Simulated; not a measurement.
## MgTl: an electron-density study

Space group Pm-3m.

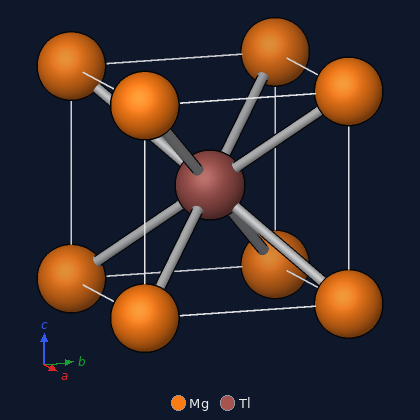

The conventional cell.

The calculation's input:

```
crystal:
  lattice:
    - [3.628, 0.0, 0.0]
    - [0.0, 3.628, 0.0]
    - [0.0, 0.0, 3.628]
  atoms:
    - { symbol: Mg, position: [0.0, 0.0, 0.0] }
    - { symbol: Tl, position: [0.5, 0.5, 0.5] }
basis:
  ecutwfc: 500
  fft_grid_basis: typed
kpoints:
  mp_grid: { grid: [10, 10, 10] }
hamiltonian:
  xc: r2scan
  pseudopotentials: { kind: paw }
scf:
  occupations: { method: gaussian, width: 0.05 }
output:
  forces: true
  stress: true
  eigenvalues: true
  bader: true
  write_density: true
  volumetric_format: npy
  elf: true
```

Launched as:

```sh
dft run input.yaml --threads 1 --pin off --max-ram 2560MiB --backend cpu --events-out ev --progress --plain --runs-dir out
```

The picture shows the conventional cell (a = 3.63 Å, b = 3.63 Å, c = 3.63 Å, α = 90.00°, β = 90.00°, γ = 90.00°).

All numbers below come from an electronic-structure code, DFT r2SCAN, scalar-relativistic, plane waves, PAW.

Core electrons are frozen (PAW), so the maps are meaningful between the atoms, not at the nuclei.

## 1. Bonding charge

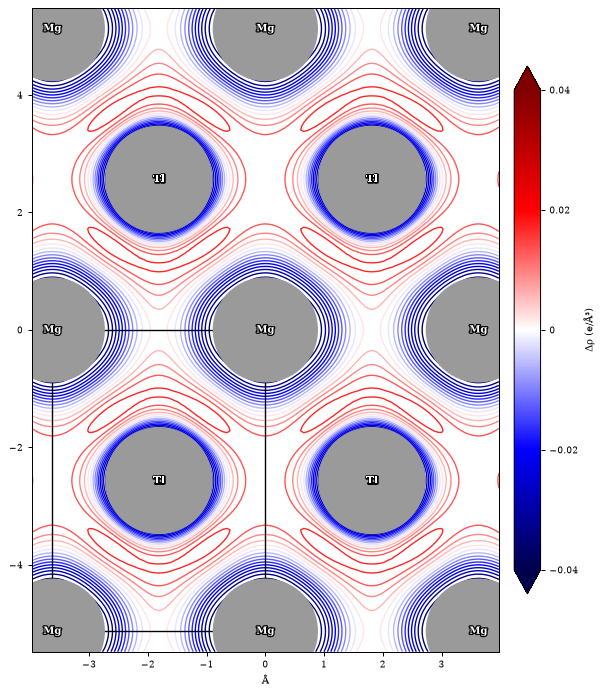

Bonding charge density, ρ(crystal) − Σ ρ(neutral atoms): a map on the (011) plane of the conventional cell, with grey discs over the atomic cores. Cores are masked to 0.9 Å (Mg) and 0.9 Å (Tl).

> What does the deformation density say about the bonding?

Mg–Tl (3.14 Å): Δρ is +0.015 e/Å³ at the midpoint.
- Over the whole cell, outside the masked cores, the largest gain, 0.019 e/Å³, lies 1.4 Å from a thallium nucleus and 1.8 Å from a magnesium one, and the largest loss lies at the edge of the masked core of Mg.
- In all about 0.18 e an atom is rearranged against the free atoms.
- Bader charges: Mg +1.43 and Tl −1.43 e. Among metals such charges hang on how the charge between the atoms is shared out.

## 2. Moving an atom

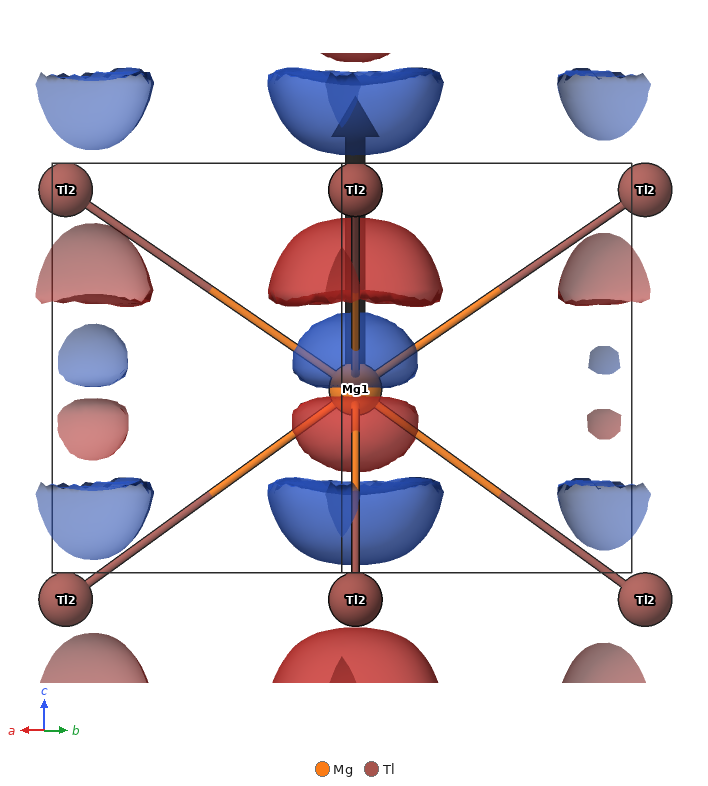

Mg1 was moved by 0.05 Å along [0 0 1] in the axes of the cell drawn (arrow, not to scale). Change of the density less the rigid motion of the neutral atom's own density: blue surfaces at +0.0015 and red ones at −0.0015 e/Å³, in the cell of the calculation (origin moved) seen along [110].

> How do the electrons respond beyond following the atom?

About 0.01 e is rearranged in the cell. Outside the cores the largest gain, 0.003 e/Å³, lies 1.1 Å from a magnesium nucleus, and the largest loss, 0.003 e/Å³, lies 1.2 Å from a magnesium nucleus.

> What restoring force does the calculation give for this move?

The force on it changes by 0.09 eV/Å along the move, against it: a stiffness of about 1.8 eV/Å² for this sublattice shift.

## 3. Change of volume

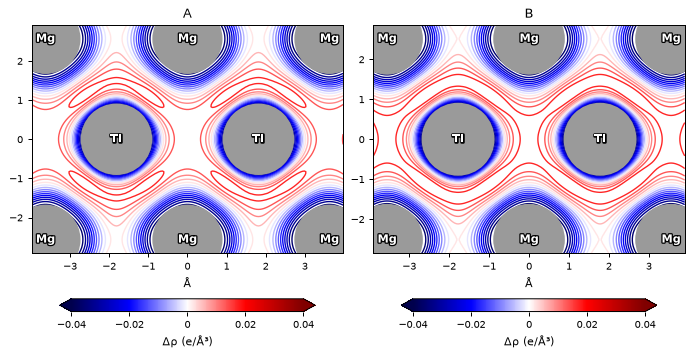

MgTl: deformation density on the (110) plane of the conventional cell at two volumes, with the same fractional coordinates and one colour scale. Grey discs cover the cores. Panel B has 94 % of the volume of panel A.

> How do bonds, bonding charge and pressure respond to this change of volume?

From A to B, Mg–Tl goes from 3.14 to 3.08 Å, and Δρ at its midpoint from +0.015 to +0.016 e/Å³.
- The pressure is 0.1 GPa in A and 3.0 GPa in B.
- The rearranged charge is 0.18 e an atom in A and 0.19 e in B.

## 4. Putting it together

The two pressures give a mean stiffness −ΔP/Δln V of about 46 GPa over this range, with the atoms held at their fractional positions.

Run times: 27 s (base cell), 53 s (moved atom) and 25 s (scaled cell), on 1 thread of Arm Neoverse N1, with other jobs on the host.
